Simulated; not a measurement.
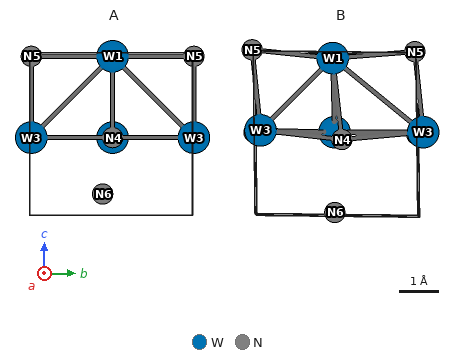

Two geometries of a crystal of W₃N₄ (set up in P1), drawn at one scale. One is the start of a relaxation, the other its converged end. A ball-and-stick model of the cell of the calculation, seen along the a axis.

These are results of DFT PBEsol, scalar-relativistic, plane waves, PAW, not measurements. Settings: plane-wave cutoff 420 eV; k-point mesh 8 × 8 × 8; occupations gaussian; smearing width 0.15 eV; no spin polarisation; cell and atoms relaxed; force threshold 0.01 eV/Å; at most 80 steps.

Which of the two is the end point?

Answer. Structure B is the relaxed one. The largest move relative to the cell is that of an N atom, 0.61 Å along [2 1 −3]. By element the largest moves are N 0.61 Å, W 0.27 Å. The drawn cell changes as follows: a = b = c 4.180 → 4.183 Å (+0.1 %), α 90.0° → 91.3°, β 90.0° → 88.7°, γ 90.0° → 91.3°; the volume changes by +0.2 %. Near-neighbour distances that change, for instance: N–W 2.758 → 2.082 Å, N–W 1.501 → 2.119 Å, N–W 2.483 → 2.119 Å, W–W 2.956 → 2.626 Å. Bond angles that change, for instance: W–N–W 118.8° → 91.4°, W–N–W 142.9° → 169.5°, W–N–W 68.4° → 91.4°. The space group (tolerance 0.01 Å) goes from P1 (No. 1) to R3m (No. 160). Over 9 accepted moves (11 points after the start) the energy falls by 851 meV per atom. Largest force component: 24 eV/Å at the start, 0.0017 eV/Å at the end. Pressure: 37.34 GPa at the start and 0.01 GPa at the end. The SCF was repeated twice at an unchanged geometry on a basis and grid sized afresh for the cell, which shifted the energy by 0.2 meV per atom at most.

Run time: the PBEsol cell relaxation behind this (7 atoms in its input) took 2 min of wall time on 2 threads of AMD EPYC 9R45 (Zen 5), with a peak memory of 0.85 GiB. Command: `dft run input.yaml --threads 2 --pin off --max-ram 5120MiB --backend cpu --events-out ev --progress --plain --runs-dir out`. The host was shared, so the time is rough. The program was a development build.
